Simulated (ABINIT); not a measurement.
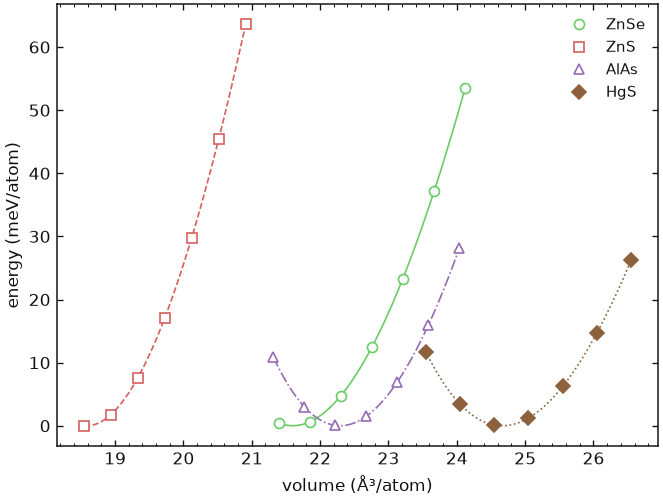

The figure shows the energy against volume, with one curve for each compound, for AlAs, HgS, ZnS and ZnSe (all in space group F-43m (No. 216)).

How it was computed, with ABINIT 10.8.3: plane-wave DFT, no spin polarisation; energies at scaled volumes of the given cell, shape and fractions fixed, counted from the fit's minimum, third-order Birch-Murnaghan fit. Level: LDA-Teter.

- occupations: Fermi–Dirac
- smearing width: 0.05 eV
- potentials: JTH PAW LDA v2.0
- wave cutoff: 544.2 eV

Settings that differ: ZnSe: k mesh 8×8×8; ZnS: k mesh 9×9×9; AlAs: k mesh 8×8×8; HgS: k mesh 8×8×8.

**Order the curves by fitted equilibrium volume, smallest first.**

ZnS 18.585, ZnSe 21.600, AlAs 22.292, HgS 24.664 Å³/atom.

**Order the curves by fitted bulk modulus, smallest first.**

HgS 67.6, ZnSe 70.3, AlAs 75.4, ZnS 87.1 GPa.

Note: the fit and the printed pressures may not fully agree, or the minimum may lie near the end of the range (ZnS); pressures at fixed basis lie under the slope of the energies; spin-orbit coupling left out, heavy elements (HgS); the cutoff is too low for a sound stress, which is left out (ZnSe, ZnS).

Run times: 4 timed runs behind this (LDA-Teter equation of state; inputs of 2 atoms) needed 80 s to 3.3 min of wall time each, on one thread of Arm Neoverse V1 or Arm Neoverse V2. Launch command: `abinit run.abi > log 2>&1`. The hosts were shared, so the times are rough.
